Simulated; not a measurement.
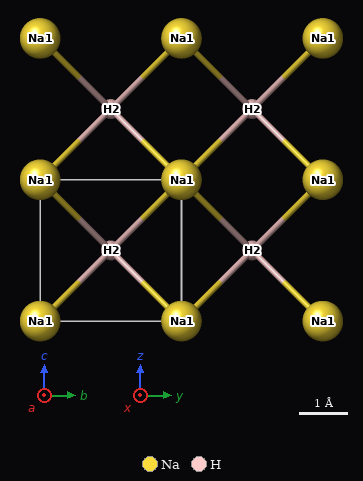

A scan of a crystal of NaH (Pm-3m): the cell is strained along z alone, with the atoms kept at their fractional coordinates. x, y and z are the Cartesian axes of the input. The picture shows the reference cell. The picture is a ball-and-stick view of the cell of the calculation, repeated 2 × 2 × 2 with one cell outlined, seen along the a axis.

Level of theory: DFT LDA, scalar-relativistic, plane waves, PAW. (plane-wave cutoff 420 eV; k-point mesh 12 × 12 × 12; occupations gaussian; smearing width 0.05 eV; no spin polarisation). Energies (free energies at the smearing named) are counted from the cell as listed in its source, which wasn't relaxed.

Input file:
```yaml
crystal:
  lattice:
    - [2.955124, 0.0, 0.0]
    - [0.0, 2.955124, 0.0]
    - [0.0, 0.0, 2.955124]
  atoms:
    - { symbol: Na, position: [0.0, 0.0, 0.0] }
    - { symbol: H, position: [0.5, 0.5, 0.5] }
basis:
  ecutwfc: 420
kpoints:
  mp_grid: { grid: [12, 12, 12] }
hamiltonian:
  xc: lda
scf:
  occupations: { method: gaussian, width: 0.05 }
output:
  forces: true
  stress: true
  eigenvalues: true
```

Command:
```bash
dft run input.yaml --threads 1 --pin off --max-ram 1228MiB --backend cpu --events-out ev --progress --plain --runs-dir out
```

Question: Predict the energy profile (the strain: −0.0200, −0.0150, −0.0100, −0.0050, 0.0000, 0.0050, 0.0100, 0.0150, 0.0175, 0.0200).

Answer:
| strain | ΔE (meV/atom) |
| --- | --- |
| −0.0200 | −1.71 |
| −0.0150 | −1.58 |
| −0.0100 | −1.25 |
| −0.0050 | −0.72 |
| 0.0000 | 0.00 |
| 0.0050 | 0.92 |
| 0.0100 | 2.01 |
| 0.0150 | 3.30 |
| 0.0175 | 4.00 |
| 0.0200 | 4.76 |

The lowest computed point lies at the strain −0.02 (−1.71 meV/atom). The energy is still falling at the end of the range, so the minimum along this coordinate lies there or beyond. The end points stand at −1.71 meV/atom (−0.02) and 4.76 meV/atom (0.02). The unrelaxed reference is under a pressure of −2.0 GPa, which tilts the curve. The distortion takes the space group from Pm-3m to P4/mmm. At the strain −0.02 the cell of the drawing goes c 2.955 → 2.896 Å.

The computed profile:

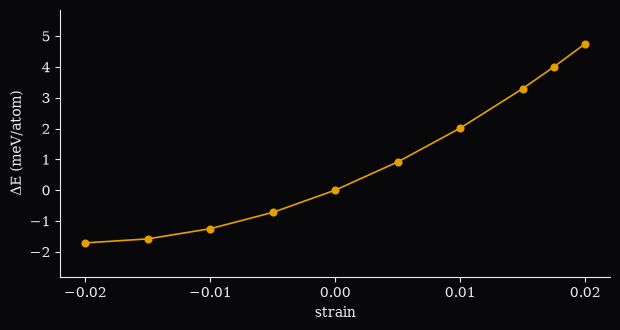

Cost: 10 of the runs behind this (LDA single point; inputs of 2 atoms) took 1.3 to 3 s of wall time each (median 2.7 s), on one thread (processor not recorded). The program was a development build.
